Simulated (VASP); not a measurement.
```
Nb S C
1.0
     3.26900    0.00000    0.00000
    -1.63450    2.83104    0.00000
     0.00000    0.00000    8.54700
Nb S C
2 2 1
Direct
  0.68429 0.35502 0.85921
  0.33216 0.67616 0.13941
  0.66359 0.33273 0.33668
  0.33870 0.67773 0.67025
  0.98915 0.99355 0.99766
```

Space group P1; changed on purpose from its base cell (atoms moved at random by about 0.05 A); not relaxed (largest force 1.0 eV/Å).

These are results of Kohn-Sham DFT of a periodic cell, PBE, VASP PAW PBE potentials, recommended (VASP 6.6.1), not measurements.

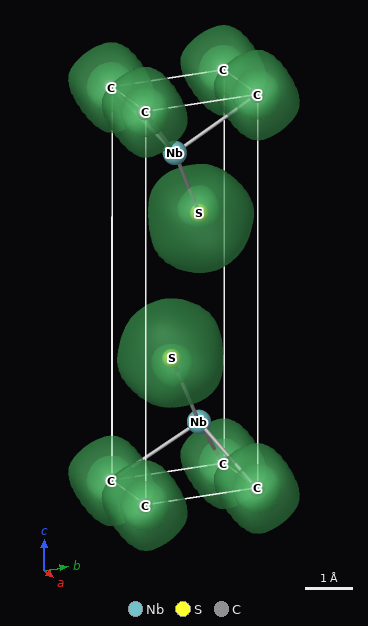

Nb2CS2. Isosurface of the electron localisation function at 0.7 (green), seen slightly off an axis. Core shells and regions of very low density are left out. Sticks mark near contacts.

Core electrons are frozen (PAW), and the valence fields are smoothed inside the atomic spheres.

**Where are the electrons localised?**

At this value the surface marks out one region wrapped around C (its valence shell) and two regions wrapped around S (the valence shell of each), counted in one cell of 5 atoms. Regions shared between cells count once.

Values along the shortest contacts:
Nb–C (2.16 Å): the ELF peaks at about 0.75 in the valence shell of C, 0.6 Å from its nucleus, and drops to about 0.25 between the two atoms. Nb–S (2.46 Å): the ELF peaks at about 0.85 in the valence shell of S, 0.8 Å from its nucleus, and is about 0.40 at the midpoint.

Cost: the PBE single point behind this (5 atoms in its input) took 6.8 min (wall time) on one MPI rank of AMD EPYC 7R13 (Zen 3). Launch command: `mpirun -np 1 vasp_std > vasp.out`. The host was shared with other jobs.
